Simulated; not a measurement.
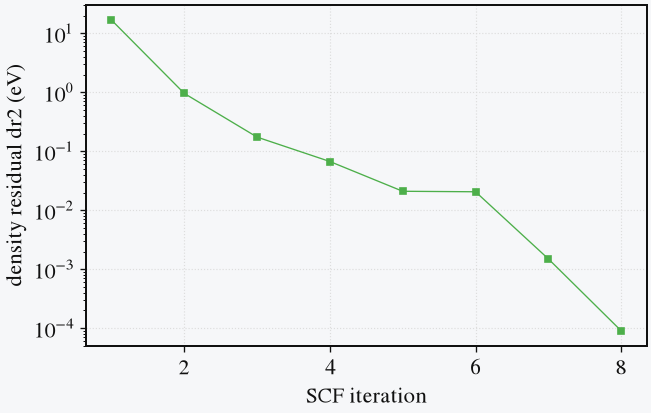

The plot shows the SCF iterations of a calculation: density residual dr2.

Program: an electronic-structure code.

```
crystal:
  lattice:
    - [1.771635818, 1.0228544164, 7.2849442173]
    - [-1.771635818, 1.0228544164, 7.2849442173]
    - [0.0, -2.0457088328, 7.2849442173]
  atoms:
    - { symbol: Cr, position: [0.0002303452, 0.0002303452, 0.0002303452], spin: 2.94, spin_axis: [1.0, 0.0, 0.0] }
    - { symbol: Tl, position: [0.8335209385, 0.8335209385, 0.8335209385] }
    - { symbol: S, position: [0.6084476822, 0.6084476822, 0.6084476822] }
    - { symbol: S, position: [0.391101034, 0.391101034, 0.391101034] }
basis:
  ecutwfc: 420
  ecutrho_ratio: 4
kpoints:
  mp_grid: { grid: [12, 12, 12] }
hamiltonian:
  xc: pbe
scf:
  occupations: { method: gaussian, width: 0.05 }
output:
  forces: true
  stress: false
  eigenvalues: true
  populations: true
magnetization:
  noncollinear: true
  spin_orbit: false
  spin_spiral: { q: [-0.25, -0.08990467, -0.41009533] }
```

Run as:
```bash
dft run input.yaml --threads 4 --pin off --max-ram 9216MiB --backend cpu --events-out ev --progress --plain --runs-dir out
```

### How did this run end?

It was still iterating, at step 8, when the time limit ended it. The residual is still falling at the last step (down to 9 × 10⁻⁵). The program keeps the magnetisation out of the quasi-Newton mixer until iteration 4 and then restarts the mixer with it.

### What is the residual at the start and at the end?

It starts near 20 and ends near 9 × 10⁻⁵ eV.

Time and hardware: the PBE single point behind this (4 atoms in its input) was stopped at its time limit after 3.1 min of wall time on 4 threads of Arm Neoverse V2, with a peak memory of 4.4 GiB. The host was shared, so the time is rough. The program was a development build.
